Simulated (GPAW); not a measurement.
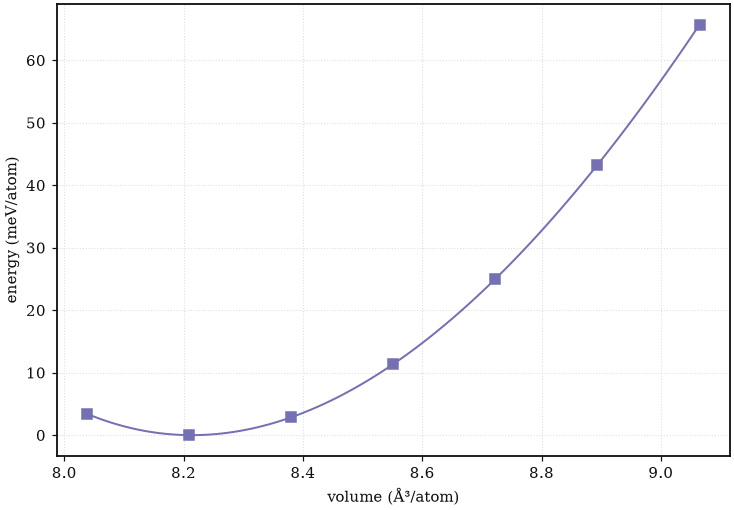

Plotted: energy against volume for TiB₂, space group P6/mmm (No. 191).

Cell as given: a = 3.029 Å, b = 3.029 Å, c = 3.228 Å, α = 90.00°, β = 90.00°, γ = 120.00°; 3 atoms.

Calculation (GPAW 26.7.0): PAW DFT in plane waves, on a grid or in atomic orbitals, no spin polarisation; energies at scaled volumes of the given cell, shape and fractions fixed, counted from the fit's minimum, third-order Birch-Murnaghan fit. Level: LDA.

- k mesh: 8×8×7
- occupations: Fermi–Dirac
- smearing width: 0.05 eV
- potentials: GPAW PAW data sets (gpaw data 1.2.1)
- wave cutoff: 800 eV
- program settings: basis pw

This calculation gives: equilibrium volume 8.21 Å³/atom and bulk modulus 281 GPa.

Now Ti is replaced by Hf on all its sites, which gives HfB₂ in the same structure. Predict the effect.

The equilibrium volume rises from 8.21 to 9.55 Å³/atom (+16 %) and the bulk modulus hardly changes (281 and 278 GPa).

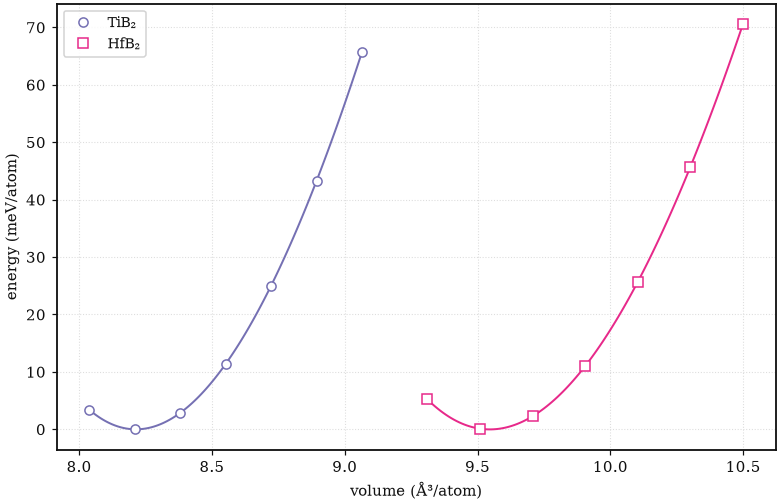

The two results together.

For both, limits of the calculation: the atomic fractions, and in a volume scan the shape, are frozen while scaling, which makes layered, chain and framework solids too stiff.

V0 and the bulk modulus come from third-order Birch–Murnaghan fits.

Cost: of two timed runs behind this (LDA equation of state; inputs of 3 atoms), the shorter took 1.9 min of wall time and the longer 2.2 min, on one thread of Arm Neoverse V2. The hosts were shared, so the times are rough.
